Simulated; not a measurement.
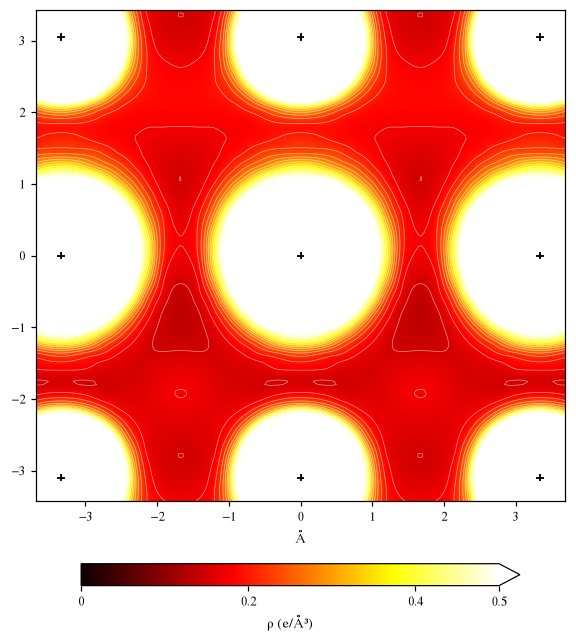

The valence pseudo-density on a plane through atoms (crosses mark nuclei in the plane).

These are results of Kohn-Sham DFT of a periodic cell, PBE, built-in PAW, not measurements.

Candidates:
A. TiAu, a = 3.34 Å, b = 3.34 Å, c = 6.14 Å, α = 90.00°, β = 90.00°, γ = 90.00°. Space group P4/nmm; a cell that goes back to a database of computed crystals (as listed there, or changed since), not necessarily the ambient phase.
B. Cu, a = 2.90 Å, b = 2.90 Å, c = 2.77 Å, α = 90.00°, β = 90.00°, γ = 90.00°. Space group I4/mmm; a cell that goes back to a database of computed crystals (as listed there, or changed since), not necessarily the ambient phase; computed pressure about 4 GPa in this cell.
C. Cs, a = 6.38 Å, b = 6.38 Å, c = 6.38 Å, α = 90.00°, β = 90.00°, γ = 90.00°. Space group Im-3m; a cell that goes back to a database of computed crystals (as listed there, or changed since), not necessarily the ambient phase.

**Which system is this?**

Candidate A: TiAu on the (100) plane of the conventional cell, which holds Au and Ti. Ti–Au (3.05 Å): ρ is about 0.22 e/Å³ halfway, with its minimum of 0.19 e/Å³ about 1.3 Å from Ti.

Cost: 3 timed runs behind this (PBE single point) took 2.9 to 3.8 s of wall time each, on 1 to 2 threads of Arm Neoverse V1 or Intel Xeon at 2.3 GHz. Launch command of the longest: `dft run input.yaml --threads 2 --pin off --max-ram 5120MiB --backend cpu --events-out ev --progress --plain --runs-dir out`. The hosts were shared, and the program was a development build.
